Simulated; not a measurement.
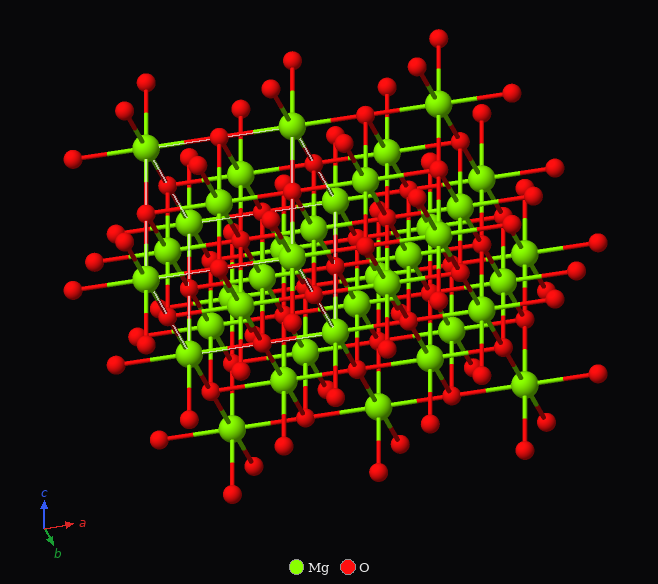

This ball-and-stick model is shown from a general direction. A 2×2×1 array of cells is drawn; the conventional unit cell has the solid edges. A few atoms beyond the faces are included.

MgO, space group Fm-3m (No. 225), a = 4.25 Å, b = 4.25 Å, c = 4.25 Å, α = 90.00°, β = 90.00°, γ = 90.00°.

Computational set-up: unnamed code, DFT PBE, scalar-relativistic, plane waves, PAW, a cutoff energy of 420 eV, k-points about 0.26 Å⁻¹ apart, Gaussian smearing of 0.05 eV, no spin polarisation.

**Predict the gap.**

An insulator at this level, with a gap of 4.46 eV on the k-mesh (the true edges may lie between mesh points, so the gap can be somewhat smaller).

It goes back to a measured structure from the Crystallography Open Database. The cell was then strained or its atoms displaced on purpose. The atoms were relaxed in a fixed cell with the program, DFT PBE, scalar-relativistic, plane waves, PAW.

Cost: the PBE relaxation behind this (4 atoms in its input) took 4.7 s on 2 threads of AMD EPYC 9R45 (Zen 5), with a peak memory of 0.48 GiB. The host was shared with other jobs. The program was a development build.
